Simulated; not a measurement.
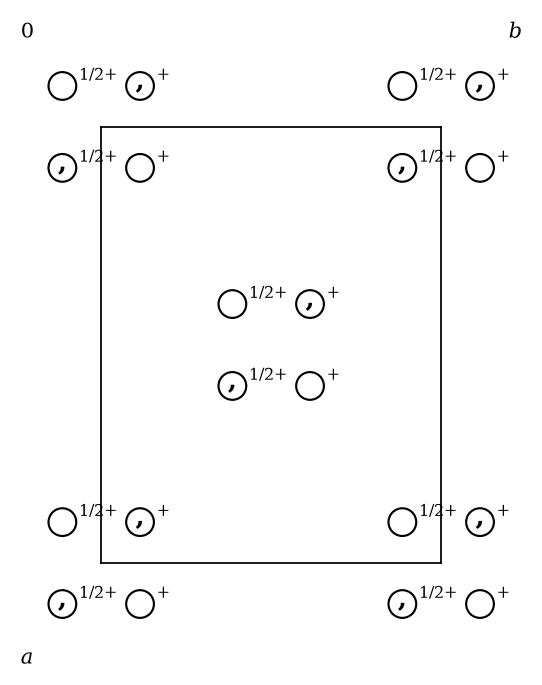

General positions of a space group, projected down c, computed from the operations of a computed or model structure of composition HCl.

A circle is a general position, a comma marks the mirror image, + and − with a fraction give the height (along the projection axis: ½+ is ½ plus the coordinate, − is its negative), and a split circle stands for two positions above each other.

Which space group is it?

Answer. Cmc2_1 (No. 36); C-centred orthorhombic, point group mm2, 8 general positions a cell.

Write the general positions (in any order).

Answer. For each centring vector (0, 0, 0), (1/2, 1/2, 0):
x, y, z; −x, −y, z+1/2; −x, y, z; x, −y, z+1/2

The PBE cell relaxation behind this (4 atoms in its input) needed 46 s of wall time on one thread of Intel Xeon 6975P-C (Granite Rapids), with a peak memory of 0.41 GiB. The host was shared, and the program was a development build.
